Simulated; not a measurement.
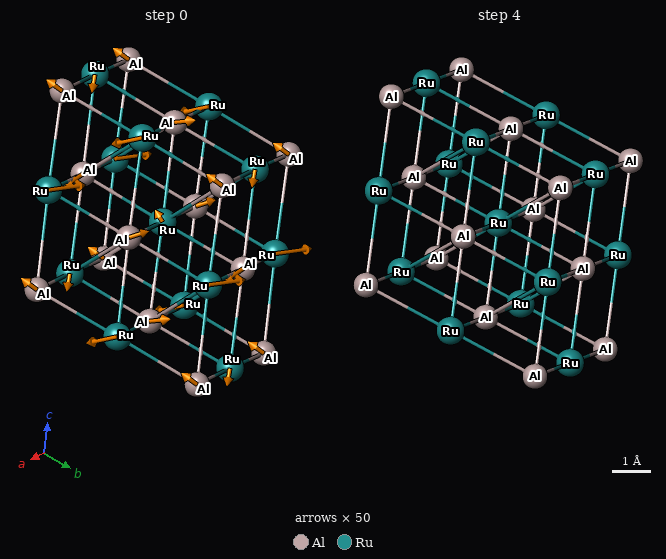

The structure of crystalline AlRu (set up in P1) before (left) and after (right) a relaxation, at one scale. The orange arrows give the displacements (the part carried along by the change of the cell is left out), 50 times their true length.

The picture is a ball-and-stick view of the cell of the calculation, seen slightly off an axis.

Case: cell sheared at random, sigma 0.06, atoms nudged by 0.01 Å; relaxed back.

Computed with DFT PBEsol, scalar-relativistic, plane waves, PAW.

Input file:
```yaml
crystal:
  lattice:
    - [-2.9434810465, 2.8742485558, 3.0798304062]
    - [2.7175835543, -2.9710609394, 2.9507452975]
    - [3.1042296181, 3.131809511, -3.1766427897]
  atoms:
    - { symbol: Al, position: [0.4975715371, 0.0012971401, 0.5018599497] }
    - { symbol: Al, position: [-0.0003683067, 0.4975202654, 0.4979897126] }
    - { symbol: Al, position: [-0.0009963406, 0.0017930542, -0.0006380383] }
    - { symbol: Al, position: [0.4978249732, 0.4966484937, -0.0022165181] }
    - { symbol: Ru, position: [0.4996876979, 0.5010332239, 0.4989603842] }
    - { symbol: Ru, position: [0.0027304647, -0.0031874033, 0.4982646] }
    - { symbol: Ru, position: [0.003557847, 0.5048405878, 0.003577505] }
    - { symbol: Ru, position: [0.4999921274, 5.46381e-05, 0.002202405] }
basis:
  ecutwfc: 420
kpoints:
  mp_grid: { grid: [8, 8, 8] }
hamiltonian:
  xc: pbesol
scf:
  occupations: { method: gaussian, width: 0.15 }
output:
  forces: true
  stress: true
  eigenvalues: true
relax:
  adjacent_minimum: "off"
  f_tol: 0.01
  max_steps: 80
  cell: { stress_tol: 0.1 }
```

Launched with:
```bash
dft run input.yaml --threads 2 --pin off --max-ram 5120MiB --backend cpu --events-out ev --progress --plain --runs-dir out
```

Question: What changed between the two?

Answer: The largest move relative to the cell is that of Ru6, 0.026 Å along [−2 2 1]. Largest moves by element: Ru 0.026 Å, Al 0.019 Å. The drawn cell changes as follows: a 5.139 → 5.155 Å (+0.3 %), b 4.992 → 5.155 Å (+3.3 %), c 5.435 → 5.156 Å (−5.1 %), α 112.2° → 109.5°, β 110.8° → 109.5°, γ 106.9° → 109.5°; the volume changes by +0.3 %. Among the contacts that change: Al2–Ru7 2.727 → 2.578 Å, Al1–Ru8 2.718 → 2.578 Å, Ru6–Ru7 2.879 → 2.976 Å, Al1–Ru5 2.495 → 2.577 Å. Within 0.06 Å the space group is P-1 at the start and Pm-3m at the end; at a tighter tolerance it can be lower. After 3 accepted moves (4 points after the start) the energy has fallen by 0.449 eV per cell of the calculation. Largest force component: 0.31 eV/Å at the start, 0.0012 eV/Å at the end. The pressure goes from 2.19 to 0.03 GPa. At 1 point the geometry stayed and the basis and grid were re-selected for the new cell (energy shift of 1.2 meV per cell of the calculation at most each time).

The PBEsol cell relaxation behind this (8 atoms in its input) took 4.4 min (wall time) on 2 threads of Arm Neoverse V2, with a peak memory of 1.1 GiB. The host was shared, and the program was a development build.
